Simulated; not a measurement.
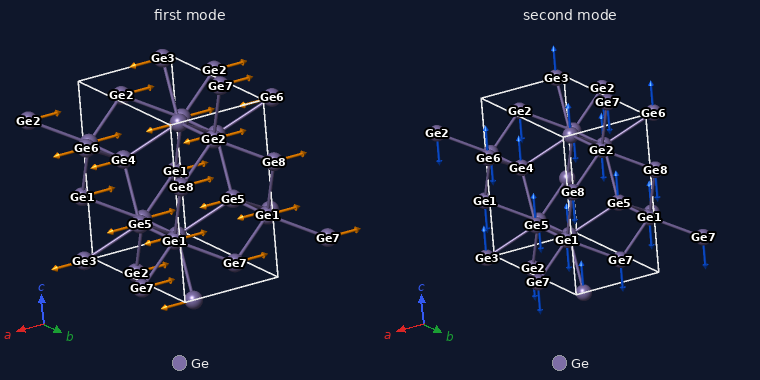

The system is Ge (P6_3/mmc, No. 194; 8 atoms in the cell); the picture shows the reference structure; its two panels give the patterns of the first and the second mode as arrows. 
- The energy is mapped over two normal modes frozen in (zone-centre modes of the 8-atom cell of this scan, which folds in the wave vector (0, 1/2, 0) of the primitive cell).
- The first coordinate is: amplitude of mode 4 (53 cm⁻¹), largest displacement; the second: amplitude of mode 5 (53 cm⁻¹), largest displacement.
- Nothing is relaxed (the cell and all other modes fixed).
- The scan uses a 9 × 9 grid; 25 points were computed and 56 follow by symmetry.
- Points are written as (first, second).
- Energies are in eV per cell, from the lowest grid point.
- 44 points of the grid have a gap on the k-mesh.
- These are results of an electronic-structure code, DFT PBE, scalar-relativistic, plane waves, PAW, not measurements. Settings: cutoff 420 eV, k-mesh 10×6×6 in the order of the run's cell vectors, gaussian smearing 0.15 eV, no spin polarisation.

Its coordinates:

```
CELL_PARAMETERS angstrom
-4.05849 0.00000 0.00000
0.00000 0.00000 -6.69306
0.00000 -7.02950 0.00000
ATOMIC_POSITIONS crystal
Ge 0.00000 0.93721 0.33333
Ge 0.50000 0.93721 0.83333
Ge 0.50000 0.43721 0.16667
Ge 0.00000 0.43721 0.66667
Ge 0.00000 0.56279 0.33333
Ge 0.50000 0.56279 0.83333
Ge 0.50000 0.06279 0.16667
Ge 0.00000 0.06279 0.66667
```

Range: amplitude of mode 4 (53 cm⁻¹), largest displacement from −0.315 to 0.315 Å; amplitude of mode 5 (53 cm⁻¹), largest displacement from −0.315 to 0.315 Å.

What will the energy surface look like?

Answer. The lowest grid point is at (0.000 Å, 0.000 Å). It is the only kind of minimum in the scanned range. The highest grid point, (−0.315 Å, −0.315 Å), lies 0.717 eV above the lowest.

```
second ↓, first →  −0.315  −0.236  −0.158  −0.079  0.000  0.079  0.158  0.236  0.315
            0.315   0.717   0.552   0.435   0.366  0.343  0.366  0.435  0.552  0.717
            0.236   0.552   0.388   0.274   0.207  0.185  0.207  0.274  0.388  0.552
            0.158   0.435   0.273   0.163   0.099  0.079  0.099  0.163  0.273  0.435
            0.079   0.365   0.206   0.099   0.039  0.019  0.039  0.099  0.206  0.365
            0.000   0.342   0.184   0.079   0.019  0.000  0.019  0.079  0.184  0.342
           −0.079   0.365   0.206   0.099   0.039  0.019  0.039  0.099  0.206  0.365
           −0.158   0.435   0.273   0.163   0.099  0.079  0.099  0.163  0.273  0.435
           −0.236   0.552   0.388   0.274   0.207  0.185  0.207  0.274  0.388  0.552
           −0.315   0.717   0.552   0.435   0.366  0.343  0.366  0.435  0.552  0.717
```

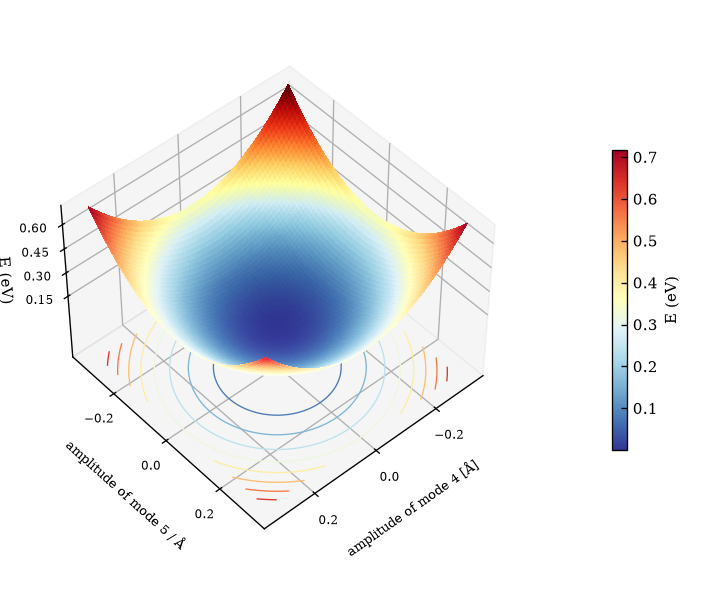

The picture shows a relief with its contours projected below. Between grid points the surface is interpolated.

Each point was launched as `dft run input.yaml --threads 4 --pin off --max-ram 8192MiB --backend cpu --events-out ev --progress --plain --runs-dir out`. The whole map (25 points run) took 20 min on 4 threads of Intel(R) Xeon(R) Platinum 8259CL CPU @ 2.50GHz (Skylake/Cascade Lake), on a shared host.

PAW datasets: the set soft_1.
